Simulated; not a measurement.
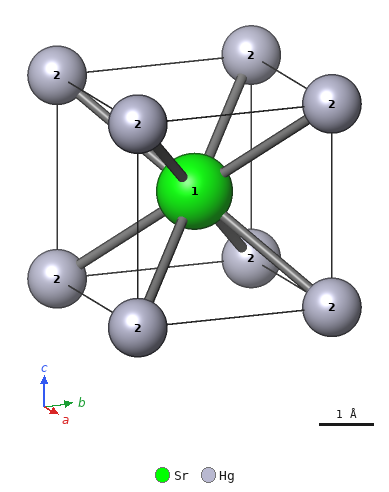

Fig. 1: The structure as given in the input (ball-and-stick view of the cell of the calculation, seen slightly off an axis; atoms are numbered from 1 in the order of the input).

Run report: SrHg, single-point calculation

SrHg (Pm-3m, 2 atoms in the cell), computed with DFT revPBE+U, scalar-relativistic, plane waves, PAW, Ueff = 8 eV on Hg d, no spin polarisation.

The structure derives from a Materials Project entry. It belongs to a series of runs on one base structure; here: input drawn at random. Figures and captions count atoms from 1; the log counts them from 0 in places.

Input file
```yaml
crystal:
  lattice:
    - [3.96299693, 0.0, 0.0]
    - [0.0, 3.96299693, 0.0]
    - [0.0, 0.0, 3.96299693]
  atoms:
    - { symbol: Sr, position: [0.5, 0.5, 0.5] }
    - { symbol: Hg, position: [0.0, 0.0, 0.0] }
basis:
  ecutwfc: 420
kpoints:
  mp_grid: { grid: [4, 4, 4] }
hamiltonian:
  xc: revpbe
  hubbard:
    sites: [{ species: Hg, l: d, u_eff: 8.0 }]
    projectors: ortho-atomic
scf:
  occupations: { method: gaussian, width: 0.1 }
output:
  forces: true
  stress: true
  eigenvalues: true
```

Hardware: 1 thread of an x86-64 CPU, shared host.

Launched with:
```bash
dft run input.yaml --threads 1 --pin off --max-ram 1331MiB --backend cpu --events-out ev --progress --plain --runs-dir out
```

Output
```
Engine: dft, x86_64-unknown-linux-gnu
Pseudopotentials: kind: paw
Pseudopotential: Sr, paw, valence charge 10, recommended cutoff 420 eV (normal), Sr.paw
Pseudopotential: Hg, paw, valence charge 20, recommended cutoff 420 eV (normal), Hg.paw
Functional definition: revPBE
  parameter kappa = 1.245
  parameter beta = 0.06672455060314922
  exchange = pbe_x(kappa = kappa, mu = beta*pi^2/3)
  correlation = pbe_c(beta = beta)
Crystal: 2 atoms, lattice volume = 62.240 Å³
Basis set: ecut = 420 eV, 1213 PW (Γ), exchange–correlation on 54×54×54 points (8 copies of the dense FFT grid, shifted against one another)
Bands: 19, of which v1, the nominal top of the filled ones, is band 15 counted from 1 (14 counted from 0)
Symmetry: 48 space group operations
Space group: Pm-3m (ITA 221), of the structure as read, at distance tolerance 4.0e-5 Å
k-points: 10 of 64
Non-local potential: Sr, projectors of the file, l = 0: 3, l = 1: 2, l = 2: 2
Non-local potential: Hg, projectors of the file, l = 0: 3, l = 1: 2, l = 2: 2, l = 3: 1
PAW form: soft (Blöchl's): semilocal exchange-correlation on the pseudo side does not see the compensation charge
PAW frozen core: Sr, regenerated for the run's functional, and the local potential with it (the file was generated under x = pbe(κ = 0.804, μ = 0.2195149727645171), c = pbe(β = 0.06672455060314922))
PAW frozen core: Hg, regenerated for the run's functional, and the local potential with it (the file was generated under x = pbe(κ = 0.804, μ = 0.2195149727645171), c = pbe(β = 0.06672455060314922))
PAW one-centre angular grid: Sr, 110 points (default); XC on 64 Gauss nodes
PAW one-centre angular grid: Hg, 590 points (default); XC on 64 Gauss nodes
Initial density: superposition of atomic densities (chi_scale 0.1, normalization cell, long waves kept (reshape's long-wave potential 0.00 eV rms))
Initial wavefunctions: pseudopotential atomic-orbital guess
Functional: x = revpbe(κ = 1.245, μ = 0.2195149727645171), c = pbe(β = 0.06672455060314922)
SCF iter   1: F=—  HF=-17375.734680 eV  |F-HF|=—  |Δ(HF+E_count)|=         —  Δρ=6.76e-2  dr2=5.58e0  ethr=3.10e-3  ⟨swp⟩=6.1  Hψ=992  notcnv=0
preconditioner: auto → Resta (q_TF=auto, 2.416 Å⁻¹)  ε∞=3.8  [insulator: Δε(μ)=0.218 eV  Ē_g=12.500 eV  σ=0.100 eV  W_gap=0.66  n_scr=18 (ndim 8)  ℏωp=21.0 eV  f_vac=0.000  D(μ)=1.04/eV (n_scr^D=6)  ε∞_Penn≈3.8]
SCF iter   2: F=—  HF=-17374.002544 eV  |F-HF|=—  |Δ(HF+E_count)|=    1.73e0  Δρ=1.98e-2  dr2=5.67e-1  ethr=3.10e-3  ⟨swp⟩=3.0  Hψ=477  notcnv=0  defer=1
SCF iter   3: F=—  HF=-17373.790894 eV  |F-HF|=—  |Δ(HF+E_count)|=   2.12e-1  Δρ=7.73e-3  dr2=5.03e-2  ethr=1.89e-3  ⟨swp⟩=2.9  Hψ=345  notcnv=0  defer=1
SCF iter   4: F=—  HF=-17373.776387 eV  |F-HF|=—  |Δ(HF+E_count)|=   1.45e-2  Δρ=1.65e-3  dr2=1.19e-3  ethr=1.68e-4  ⟨swp⟩=2.3  Hψ=331  notcnv=0  defer=1
SCF iter   5: F=—  HF=-17373.776518 eV  |F-HF|=—  |Δ(HF+E_count)|=   1.32e-4  Δρ=2.07e-4  dr2=1.73e-5  ethr=3.97e-6  ⟨swp⟩=2.0  Hψ=318  notcnv=0  defer=1
SCF iter   6: F=—  HF=-17373.776558 eV  |F-HF|=—  |Δ(HF+E_count)|=   4.00e-5  Δρ=3.60e-5  dr2=7.52e-7  ethr=5.78e-8  ⟨swp⟩=2.0  Hψ=304  notcnv=0  defer=1
SCF iter   7: F=-17373.776559 eV  HF=-17373.776559 eV  |F-HF|=8.57e-9  |Δ(HF+E_count)|=   1.12e-6  Δρ=6.48e-6  dr2=4.29e-8  ethr=3.33e-10  ⟨swp⟩=8.6  Hψ=1037  notcnv=0
SCF 1 converged in 7 iterations: F = -17373.776559 eV  dr2 = 4.29e-8
  greatest PAW one-centre occupation: 1.000 electrons in one spin orbital (limit 2), on the Hg atom at site 1 (counted from 0), in its partial waves of l = 0
SCF converged after 7 iterations
Free energy (F): -17373.776559 eV
Harris-Foulkes:  -17373.776559 eV  (|F-HF|=8.57e-9)
Internal energy: -17373.768933 eV  (E = F + TS)
E sigma→0 (E₀):  -17373.772746 eV
Entropy (-TS):   -0.007627 eV (-3.813 meV/atom)
Fermi energy:    10.655811 eV
--- Per-component energies (eV) ---
  E_band       = -593.364481
  E_kinetic    = 850.429891
  E_local      = -3805.411503  (includes V_loc(G=0)·N_el)
  E_nonlocal   = 271.921636
  E_hartree    = 1518.150422
  E_xc         = -395.281018
  E_vxc        = -425.505013  (∫ρ·V_xc dr)
  E_hubbard    = 0.071397  (on-site DFT+U / exact-exchange correction)
  E_vhub       = -39.785542  (the Hubbard potential's part of the band-sum identity)
  E_paw        = -12653.442836  (= ΣΔE_a)
  E_vpaw       = -481.306459  (= ΣTr[D̂ρ^β])
  E_aug_tail   = 0.000947  (compensation charges beyond the density's cutoff)
  E_ewald      = -3160.118065
  E_core_change = -0.089804  (= ΣΔE_core)
  E_smearing   = -0.007627  (= −TS)
  E_closure    = -0.000000  (closes the sum)
  Σ components = -17373.776559   (vs F -17373.776559, Δ=0.00e0)
--- Forces (eV/Å), atoms counted from 1 ---
  atom   1  Sr    -0.00000000     0.00000000     0.00000000
  atom   2  Hg    -0.00000000    -0.00000000    -0.00000000
  max |Σ_I F_I| component: 1.02e-30 eV/Å
--- Stress (GPa, compression-positive) ---
        3.247509       0.000000       0.000000
        0.000000       3.247509       0.000000
       -0.000000       0.000000       3.247509
  P = ⅓ Tr σ = 3.2475 GPa (32.475 kbar)
--- Band table (eV; the first three rows and the last of 10) ---
  k-point 0: bands = ["-104.4404", "-52.8963", "-52.8963", "-52.8963", "-25.3302", "-7.2657", "-7.2657", "-7.2657", "-0.6167", "-0.6167", "-0.2784", "-0.2784", "-0.2784", "3.8371", "12.1571", "12.1571", "14.7184", "14.7184", "14.7184"]
  k-point 1: bands = ["-104.4404", "-52.8968", "-52.8963", "-52.8963", "-25.3233", "-7.3991", "-7.2652", "-7.2652", "-0.5885", "-0.4415", "-0.3053", "-0.3053", "-0.2666", "4.5484", "10.4710", "12.1957", "13.4746", "13.4746", "14.5197"]
  k-point 2: bands = ["-104.4405", "-52.8971", "-52.8963", "-52.8963", "-25.3164", "-7.5265", "-7.2646", "-7.2646", "-0.5600", "-0.3315", "-0.3315", "-0.2547", "-0.2530", "5.8673", "8.1154", "12.2383", "12.8254", "12.8254", "15.8387"]
  k-point 9: bands = ["-104.4404", "-52.8970", "-52.8970", "-52.8970", "-25.2907", "-7.4856", "-7.4856", "-7.4856", "-0.4164", "-0.4164", "-0.4164", "-0.0516", "-0.0516", "8.1933", "9.7257", "9.7257", "9.7257", "15.8373", "15.8373"]
Occupation matrices written to [file]
```

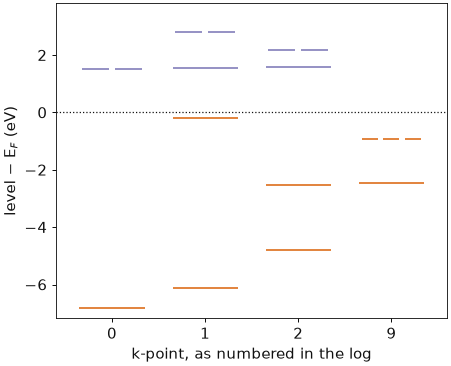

Fig. 2: Kohn–Sham levels near the Fermi level (dotted) at the few k-points that the log prints; levels within 0.02 eV of each other stand side by side. The system is metallic on the full mesh.

Summary

- outcome: converged
- space group (tolerance 0.01 Å): Pm-3m (221)
- electrons treated: 30
- free energy: −17373.7766 eV
- Fermi energy: 10.656 eV
- gap on the k-point mesh: none (metallic)
- pressure: 3.25 GPa
- largest force (length of the vector): under 0.001 eV/Å
- wall time: 2.6 s
- peak memory: 0.3 GiB

Notes

The electronic state found may not be the lowest one. Spin–orbit coupling is left out, which matters for Hg.
